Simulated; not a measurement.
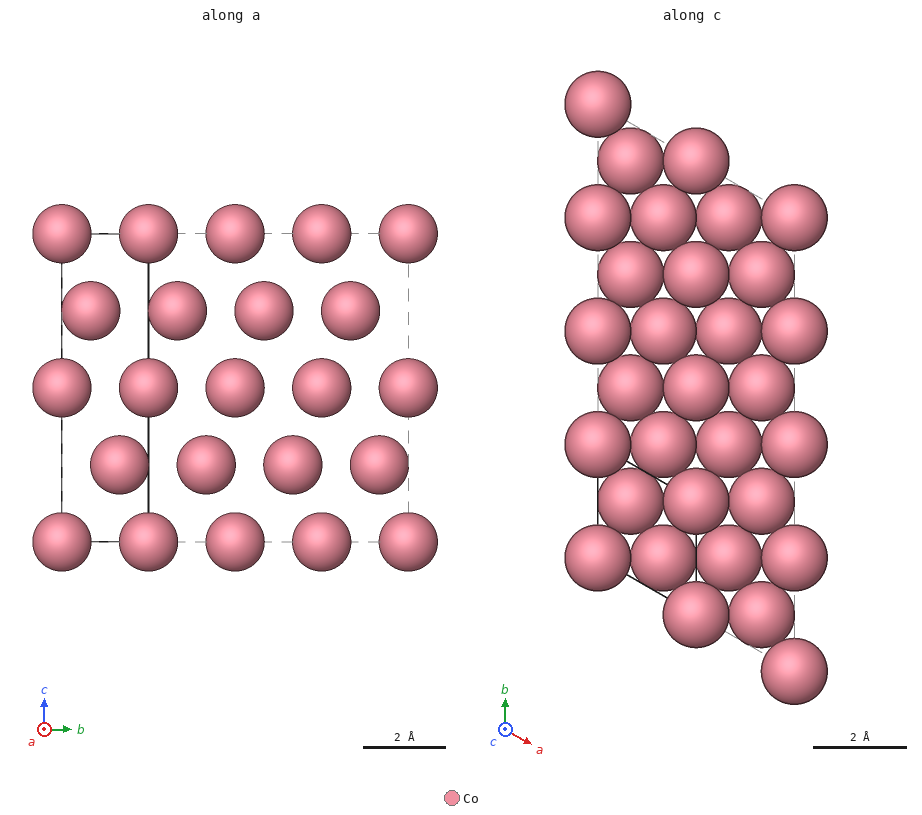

Shown here is a spheres-only view of the crystal, taken along the a axis and along the c axis. A block of 2×4×1 cells is shown, with one conventional unit cell in solid outline.

Co, space group P6_3/mmc (No. 194), a = 2.46 Å, b = 2.46 Å, c = 7.57 Å, α = 90.00°, β = 90.00°, γ = 120.00°.

Theory: DFT PBEsol, scalar-relativistic, plane waves, PAW. Numerical settings: plane waves up to 420 eV, a 24×24×6 mesh of k-points, Gaussian smearing of 0.15 eV, collinear spins. The state is ferromagnetic, in a cell of 4 atoms.

### What does the calculation say: metal or gapped?

No gap: in this calculation bands cross the Fermi level.

### Would the cell expand or shrink if it could?

The computed pressure is 15.1 GPa (compressed: it would expand). The stress isn't hydrostatic: its largest component is 28.5 GPa in size.

It goes back to a structure listed in the Materials Project. The cell was then strained or its atoms displaced on purpose. The program was used for an electronic-structure calculation on it.

At this level of theory the run's own cell isn't at rest (compressed, at 15 GPa), so its distances can differ from those at equilibrium, the more so the softer the solid, and its magnetic state may change on relaxation.

The PBEsol single point behind this (4 atoms in its input) took 14 s of wall time on 2 threads of AMD EPYC 9R45 (Zen 5), with a peak memory of 0.98 GiB. Launch command: `dft run input.yaml --threads 2 --pin off --max-ram 5120MiB --backend cpu --events-out ev --progress --plain --runs-dir out`. The host was shared with other jobs. The program was a development build.
